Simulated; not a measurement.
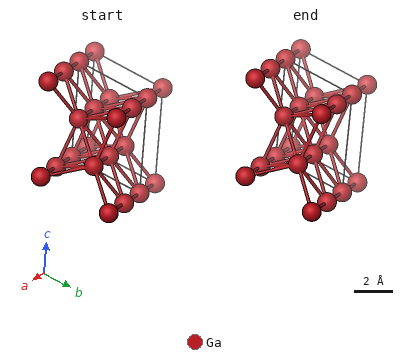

The structure of solid Ga (set up in I4/mmm) before (left) and after (right) a relaxation, at one scale.

Style: ball-and-stick. Shown: the cell of the calculation, repeated 3 × 1 × 1 with one cell outlined, slightly off an axis.

Case: 3 of 3 In sites taken by Ga, cell and atoms relaxed.

The calculation used DFT PBE, scalar-relativistic, plane waves, PAW.

Input
```yaml
crystal:
  lattice:
    - [-2.9892831463, 0.0, 0.0]
    - [0.0, 0.0, -4.2255233856]
    - [1.4946415731, -4.4839247194, 2.1127616928]
  atoms:
    - { symbol: Ga, position: [0.6666666667, 0.6666666667, 0.3333333333] }
    - { symbol: Ga, position: [0.3333333333, 0.3333333333, 0.6666666667] }
    - { symbol: Ga, position: [0.0, 0.0, 0.0] }
basis:
  ecutwfc: 420
kpoints:
  mp_grid: { grid: [14, 14, 14] }
hamiltonian:
  xc: pbe
scf:
  occupations: { method: gaussian, width: 0.1 }
output:
  forces: true
  stress: true
  eigenvalues: true
relax:
  adjacent_minimum: "off"
  f_tol: 0.015
  max_steps: 60
  cell: { stress_tol: 0.15 }
```

Run as
```bash
dft run input.yaml --threads 1 --pin off --max-ram 2560MiB --backend cpu --events-out ev --progress --plain --runs-dir out
```

### What changed between the two?

No atom moves by more than 0.005 Å relative to the cell. Cell: a 2.989 → 2.948 Å (−1.4 %), b 4.226 → 4.126 Å (−2.4 %), c 5.177 → 5.317 Å (+2.7 %), α 114.1° → 112.8°, β 106.8° → 106.1°. Volume +0.4 %. Some distances before and after: Ga1–Ga2 2.989 → 3.116 Å, Ga1–Ga1 2.989 → 2.948 Å, Ga1–Ga2 (another image) 2.989 → 2.976 Å. The space group (tolerance 0.01 Å) goes from Fm-3m (No. 225) to Immm (No. 71). Over 4 accepted moves (6 points after the start) the energy falls by 1.9 meV per atom. All forces vanish by symmetry, so only the cell relaxes. Pressure: 0.05 GPa at the start and 0.00 GPa at the end. The line search rejected the trial step at point 4 of the run, counted from 0. At 1 point the geometry stayed and the basis and grid were re-selected for the new cell (energy shift of less than 0.05 meV per atom at most each time). The run took 2.4 min on 1 thread of Intel(R) Xeon(R) Platinum 8488C (Sapphire Rapids), with other jobs on the host, peak memory 0.73 GiB.
